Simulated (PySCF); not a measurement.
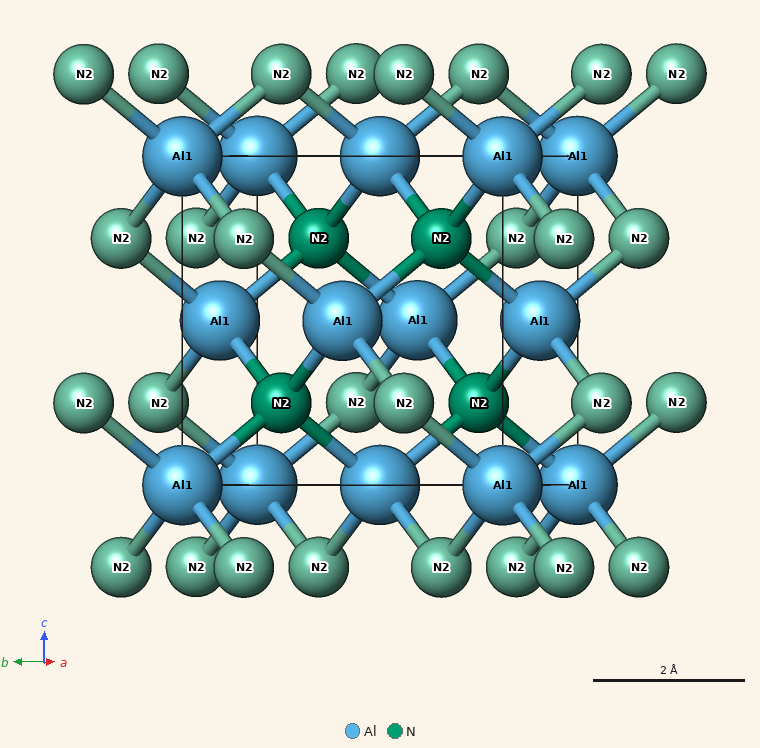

*The input geometry (ball-and-stick view of the cell 4 times as large as that of the calculation, set on its symmetry axes, seen at an oblique angle; neighbours outside the cell are drawn fainter; atoms are numbered from 1 in the order of the input).*

Near neighbours in the crystal (not all of them lie inside the picture): Al has 4 N at 1.89 Å; N has 4 Al at 1.89 Å.

**Charges calculation, with input and output: AlN**

- system: AlN (F-43m, 2 atoms in the cell)
- method: Kohn-Sham DFT of a periodic cell in Gaussian orbitals, PBE0, pob-tzvp-rev2 (all-electron), no spin polarisation (PySCF 2.14.0)

The structure derives from a Materials Project entry.

### Input
```python
import json
import numpy as np
from pyscf.pbc import gto, scf, dft, df
from pyscf.pbc.tools import pyscf_ase
from ase.io import read

atoms = read('AlN.cif')
cell = pyscf_ase.cell_from_ase(atoms)
cell.basis = 'pob-tzvp-rev2'
cell.exp_to_discard = 0.1
cell.precision = 1e-08
cell.max_memory = 5880  # MB
cell.verbose = 4
cell.build()

res = {}
kpts = cell.make_kpts([2, 2, 2])
mf = dft.KRKS(cell, kpts, xc='pbe0', exxdiv='ewald')
mf = mf.density_fit()
mf.with_df._cderi = 'cderi.h5'  # three-centre integrals saved by an earlier run on this cell, basis and mesh
mf.conv_tol = 1e-07
mf.max_cycle = 60

mf.kernel()
res.update(converged=bool(mf.converged), e_tot=mf.e_tot, nelec=cell.nelectron, nao=cell.nao, mesh=list(map(int, cell.mesh)), a=cell.lattice_vectors().tolist(), coords=cell.atom_coords().tolist(),
           mo_energy=[np.real(x).tolist() for x in mf.mo_energy], mo_occ=[np.real(x).tolist() for x in mf.mo_occ])
res.update(kpts=cell.get_scaled_kpts(kpts).tolist())
res['parts'] = {k: float(np.real(v)) for k, v in mf.scf_summary.items() if np.isscalar(v)}
json.dump(res, open('results.json', 'w'))
if not mf.converged:
    raise SystemExit('SCF not converged')

print('levels (eV)')
for i, kp in enumerate(res['kpts'][:40]):
    print('k %7.4f %7.4f %7.4f  ' % tuple(kp), ' '.join('%.3f' % (x * 27.211386) for x in res['mo_energy'][i][:15]))

# Mulliken populations
dm, s = np.asarray(mf.make_rdm1()), np.asarray(mf.get_ovlp())
sites = cell.aoslice_by_atom()[:, 2:]
tot = np.einsum('kij,kji->i', dm, s).real / len(kpts)
res['mulliken'] = [cell.atom_charge(i) - tot[a0:a1].sum() for i, (a0, a1) in enumerate(sites)]
print('Mulliken charges', np.round(res['mulliken'], 5))
res['meta_lowdin'] = mf.mulliken_meta()[1].tolist()
res['done'] = True
json.dump(res, open('results.json', 'w'))
```

### File AlN.cif
```
data_AlN
_cell_length_a 3.08863331
_cell_length_b 3.08863331
_cell_length_c 3.08863331
_cell_angle_alpha 60.00000000
_cell_angle_beta 60.00000000
_cell_angle_gamma 60.00000000
_space_group_name_H-M_alt 'P1'
_space_group_name_Hall 'P 1'
_space_group_IT_number 1
loop_
_space_group_symop_operation_xyz
'x,y,z'
loop_
_atom_site_label
_atom_site_type_symbol
_atom_site_symmetry_multiplicity
_atom_site_Wyckoff_symbol
_atom_site_fract_x
_atom_site_fract_y
_atom_site_fract_z
_atom_site_occupancy
Al1 Al 1 a 0.0000000000 0.0000000000 0.0000000000 1
N1 N 1 a 0.2500000000 0.2500000000 0.2500000000 1
```

Launch command:
```bash
OMP_NUM_THREADS=4 python -u run.py > log
```

### Log
```
Discarded 0 diffused primitive functions, 0 contracted functions

PySCF version 2.14.0

[INPUT] verbose = 4
[INPUT] num. atoms = 2
[INPUT] num. electrons = 20
[INPUT] charge = 0
[INPUT] spin (= nelec alpha-beta = 2S) = 0
[INPUT] symmetry False subgroup None
[INPUT] Mole.unit = angstrom
[INPUT] Symbol           X                Y                Z      unit          X                Y                Z       unit  Magmom
[INPUT]  1 Al     0.000000000000   0.000000000000   0.000000000000 AA    0.000000000000   0.000000000000   0.000000000000 Bohr   0.0
[INPUT]  2 N      1.544316655000   0.891611636478   0.630464634339 AA    2.918335527554   1.684901802419   1.191405490124 Bohr   0.0

nuclear repulsion = -69.3851911601858
number of shells = 18
number of NR pGTOs = 76
number of NR cGTOs = 40
basis = pob-tzvp-rev2
ecp = {}
lattice vectors  a1 [5.836671055, 0.000000000, 0.000000000]
                 a2 [2.918335528, 5.054705407, 0.000000000]
                 a3 [2.918335528, 1.684901802, 4.765621960]
dimension = 3
low_dim_ft_type = None
Cell volume = 140.598
exp_to_discard = 0.1
rcut = 19.91014752371438 (nimgs = [5 5 5])
precision = 1e-08
pseudo = None
ke_cutoff = 2068454.2372948583
    = [3781 3781 3781] mesh (54053028541 PWs)

******** <class 'pyscf.pbc.dft.krks.KRKS'> ********
method = KRKS
initial guess = minao
damping factor = 0
level_shift factor = 0
DIIS = <class 'pyscf.scf.diis.CDIIS'>
diis_start_cycle = 1
diis_space = 8
diis_damp = 0
SCF conv_tol = 1e-07
SCF conv_tol_grad = None
SCF max_cycles = 60
direct_scf = True
direct_scf_tol = 1e-13

******** PBC SCF flags ********
N kpts = 8
Exchange divergence treatment (exxdiv) = ewald
    madelung (= occupied orbital energy shift) = 0.27772569610318915
    Total energy shift due to Ewald probe charge = -1/2 * Nelec*madelung = -2.77725696103
DF object = <pyscf.pbc.df.df.GDF object>
XC functionals = pbe0
small_rho_cutoff = 0
radial grids:
    Treutler-Ahlrichs [JCP 102, 346 (1995); DOI:10.1063/1.469408] (M4) radial grids

becke partition: Becke, JCP 88, 2547 (1988); DOI:10.1063/1.454033
pruning grids: <function nwchem_prune>
grids dens level: 3
symmetrized grids: False
atomic radii adjust function: <function treutler_atomic_radii_adjust>
Set gradient conv threshold to 0.000316228

******** <class 'pyscf.pbc.df.rsdf_builder._RSNucBuilder'> ********
mesh = [11 11 11] (1331 PWs)
ke_cutoff = 14.485694237745461
omega = 0.47986080786714524
exclude_d_aux = False
exclude_dd_block = True
j2c_eig_always = False
has_long_range = True
tot grids = 31780
cell vol = 140.59849  sum(weights) = 140.583244
nelec by numeric integration = 20.00001724512606
init E= -298.475008375933
  HOMO = 0.251666387384  LUMO = 0.429165692911  gap/eV = 4.83000
nelec by numeric integration = 19.999962372144093
cycle= 1 E= -297.106440735725  delta_E= 1.37  |g|=  1.5  |ddm|= 10.9
  HOMO = 0.352811934048  LUMO = 0.492456633214  gap/eV = 3.79993
nelec by numeric integration = 19.999962578928688
cycle= 2 E= -297.095452613543  delta_E= 0.011  |g|= 1.58  |ddm|= 2.44
  HOMO = 0.272849422106  LUMO = 0.490908618216  gap/eV = 5.93369
nelec by numeric integration = 19.99996199178291
cycle= 3 E= -297.15242021039  delta_E= -0.057  |g|= 0.0991  |ddm|= 1.31
  HOMO = 0.277250426046  LUMO = 0.49092135502  gap/eV = 5.81428
nelec by numeric integration = 19.999961380708157
cycle= 4 E= -297.152584013991  delta_E= -0.000164  |g|= 0.0164  |ddm|= 0.0825
  HOMO = 0.276474660609  LUMO = 0.490801257909  gap/eV = 5.83212
nelec by numeric integration = 19.999961257605854
cycle= 5 E= -297.152588410133  delta_E= -4.4e-06  |g|= 0.000444  |ddm|= 0.011
  HOMO = 0.276478945648  LUMO = 0.490797239897  gap/eV = 5.83190
nelec by numeric integration = 19.999961205970045
cycle= 6 E= -297.152588425061  delta_E= -1.49e-08  |g|= 8.19e-05  |ddm|= 0.00191
  HOMO = 0.276477942605  LUMO = 0.490797609225  gap/eV = 5.83194
```

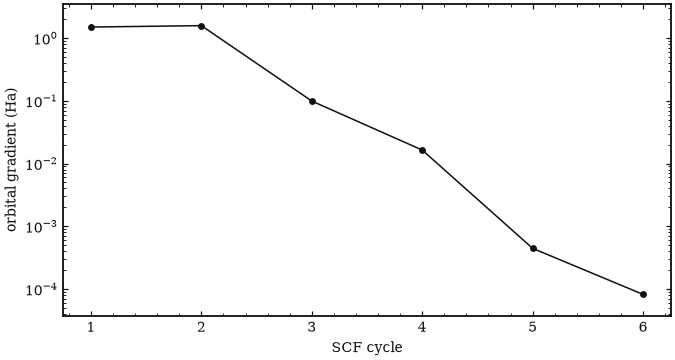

*Convergence of the self-consistent field: orbital gradient against the SCF cycle.*

The residual falls almost steadily, with no more than small rises.

```
nelec by numeric integration = 19.999961200556022
Extra cycle  E= -297.152588425373  delta_E= -3.12e-10  |g|= 2.33e-05  |ddm|= 0.000217
converged SCF energy = -297.152588425373
levels (eV)
k  0.0000  0.0000  0.0000   -1511.852 -374.467 -98.149 -58.249 -58.249 -58.249 -8.819 7.523 7.523 7.523 14.209 22.503 22.503 22.504 28.938
k  0.0000  0.0000  0.5000   -1511.852 -374.468 -98.159 -58.262 -58.251 -58.251 -6.556 1.141 6.980 6.980 17.326 21.031 21.373 21.374 32.190
k  0.0000  0.5000  0.0000   -1511.852 -374.468 -98.159 -58.262 -58.251 -58.251 -6.556 1.141 6.980 6.980 17.326 21.031 21.374 21.374 32.189
k  0.0000  0.5000  0.5000   -1511.853 -374.467 -98.177 -58.261 -58.254 -58.254 -5.845 2.170 5.528 5.528 13.356 18.403 24.623 26.310 26.311
k  0.5000 -0.0000  0.0000   -1511.852 -374.468 -98.159 -58.262 -58.251 -58.251 -6.556 1.142 6.980 6.980 17.326 21.031 21.374 21.375 32.189
k  0.5000 -0.0000  0.5000   -1511.853 -374.467 -98.177 -58.261 -58.254 -58.254 -5.846 2.170 5.528 5.529 13.355 18.402 24.624 26.309 26.311
k  0.5000  0.5000  0.0000   -1511.853 -374.467 -98.177 -58.261 -58.254 -58.254 -5.846 2.170 5.528 5.529 13.355 18.402 24.624 26.309 26.311
k  0.5000  0.5000  0.5000   -1511.852 -374.468 -98.159 -58.262 -58.251 -58.251 -6.556 1.142 6.980 6.980 17.326 21.030 21.374 21.375 32.189
Mulliken charges [ 1.47769 -1.47769]
 ** Mulliken pop on meta-lowdin orthogonal AOs **
 ** Mulliken pop  **
pop of  0 Al 1s           1.99998
pop of  0 Al 2s           1.99899
pop of  0 Al 3s           0.75929
pop of  0 Al 4s           0.00149
pop of  0 Al 5s           0.00005
pop of  0 Al 2px          1.99985
pop of  0 Al 2py          1.99985
pop of  0 Al 2pz          1.99985
pop of  0 Al 3px          0.46587
pop of  0 Al 3py          0.46586
pop of  0 Al 3pz          0.46592
pop of  0 Al 4px          0.00394
pop of  0 Al 4py          0.00394
pop of  0 Al 4pz          0.00394
pop of  0 Al 5px          0.00002
pop of  0 Al 5py          0.00002
pop of  0 Al 5pz          0.00002
pop of  0 Al 3dxy         0.00803
pop of  0 Al 3dyz         0.00659
pop of  0 Al 3dz^2        0.00948
pop of  0 Al 3dxz         0.00659
pop of  0 Al 3dx2-y2      0.00803
pop of  1 N 1s            1.99992
pop of  1 N 2s            1.32133
pop of  1 N 3s            0.00038
pop of  1 N 4s            0.00021
pop of  1 N 2px           1.47378
pop of  1 N 2py           1.47374
pop of  1 N 2pz           1.47377
pop of  1 N 3px           0.00962
pop of  1 N 3py           0.00963
pop of  1 N 3pz           0.00962
pop of  1 N 4px           0.00393
pop of  1 N 4py           0.00393
pop of  1 N 4pz           0.00393
pop of  1 N 3dxy          0.00163
pop of  1 N 3dyz          0.00205
pop of  1 N 3dz^2         0.00120
pop of  1 N 3dxz          0.00206
pop of  1 N 3dx2-y2       0.00163
 ** Mulliken atomic charges  **
charge of    0Al =      0.79236
charge of    1N =     -0.79236
```

### Summary

- outcome: converged
- space group (tolerance 0.01 Å): F-43m (216)
- electrons in bands: 20
- free energy: −8085.9339 eV
- total energy: −8085.9339 eV
- Fermi energy of the self-consistent step: 7.523 eV
- gap on the k-point mesh: 5.83 eV
- hardware: 4 threads of Intel Xeon @ 2.50GHz (Skylake/Cascade Lake), 189 GiB of memory available, shared host
- wall time: 35 s (CPU time 91 s)
- peak memory: 0.86 GiB

Points of doubt noted for this run: coarse mesh; mesh coarse for exact exchange. The k-point mesh may be coarse for a cell of this size, so the results may not be converged.
